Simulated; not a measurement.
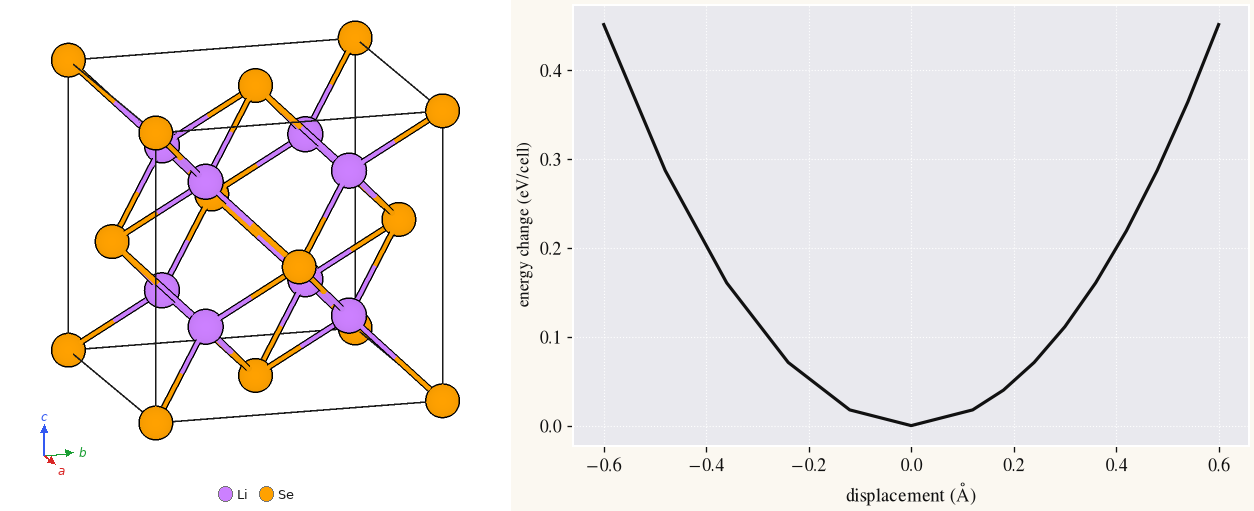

Plotted: energy change against displacement for Li₂Se, space group Fm-3m (No. 225). The cell is drawn beside the plot.

Starting cell:
```
CELL_PARAMETERS angstrom
6.00500 0.00000 0.00000
0.00000 -6.00500 0.00000
0.00000 0.00000 -6.00500
ATOMIC_POSITIONS crystal
Li 0.25000 0.25000 0.25000
Li 0.75000 0.75000 0.25000
Li 0.75000 0.25000 0.75000
Li 0.25000 0.75000 0.75000
Li 0.75000 0.75000 0.75000
Li 0.25000 0.25000 0.75000
Li 0.25000 0.75000 0.25000
Li 0.75000 0.25000 0.25000
Se 0.00000 0.50000 0.50000
Se 0.50000 0.00000 0.50000
Se 0.50000 0.50000 0.00000
Se 0.00000 0.00000 0.00000
```

Calculation: one atom of a crystal moved along a line, all else fixed, by plane-wave density functional theory with PAW datasets, free energies less that of the undisturbed cell, pressure positive in compression; scalar-relativistic. Level: PBE, no spin polarisation.

- wave cutoff: 420 eV
- k mesh: 4×4×4
- occupations: Gaussian
- smearing width: 0.05 eV
- k shift: (0, 0, 0) (mesh steps)
- start: as given
- moved atom: 1
- direction: (0, 1, 0) (Cartesian unit vector)

The points at displacement −0.48, −0.24, 0.12, 0.36 and 0.6 follow from computed ones by symmetry.

From this curve and the settings, what does the calculation give for the force along the direction (sum over moved atoms), pressure and gap on the k mesh at the same points?

The force along the direction (sum over moved atoms) falls from 1.53 eV/Å at displacement −0.60 Å to −1.53 eV/Å at 0.60 Å, and changes sign near 0.00 Å. The pressure goes from 0.695 GPa at displacement −0.60 Å to 0.695 GPa at 0.60 Å, not monotonically, with a low of 0.023 GPa at 0.00 Å. The gap on the k mesh stays open and runs from 2.524 eV at displacement −0.60 Å to 2.524 eV at 0.60 Å, with its largest value, 2.981 eV, at 0.00 Å.

```
displacement (Å)  force along the direction (sum over moved atoms) (eV/Å)  pressure (GPa)  gap on the k mesh (eV)
           -0.60                                                     1.53           0.695                   2.524
           -0.48                                                     1.21           0.464                   2.613
           -0.36                                                     0.90           0.275                   2.704
           -0.24                                                     0.59           0.137                   2.797
           -0.12                                                     0.30           0.052                   2.890
            0.00                                                     0.00           0.023                   2.981
            0.12                                                    -0.30           0.052                   2.890
            0.18                                                    -0.44           0.087                   2.843
            0.24                                                    -0.59           0.137                   2.797
            0.30                                                    -0.75           0.200                   2.750
            0.36                                                    -0.90           0.275                   2.704
            0.42                                                    -1.05           0.364                   2.658
            0.48                                                    -1.21           0.464                   2.613
            0.54                                                    -1.37           0.574                   2.568
            0.60                                                    -1.53           0.695                   2.524
```

Limits of the calculation: reference crystal is not relaxed.

Timing: 10 of the runs behind this (PBE single point; inputs of 12 atoms) took 5.8 to 11 s of wall time each (median 10 s), on 2 threads of Arm Neoverse V2. Launch command: `dft run input.yaml --threads 2 --pin off --max-ram 2560MiB --backend cpu --events-out ev --progress --plain --runs-dir out`. The hosts were shared, and the program was a development build.
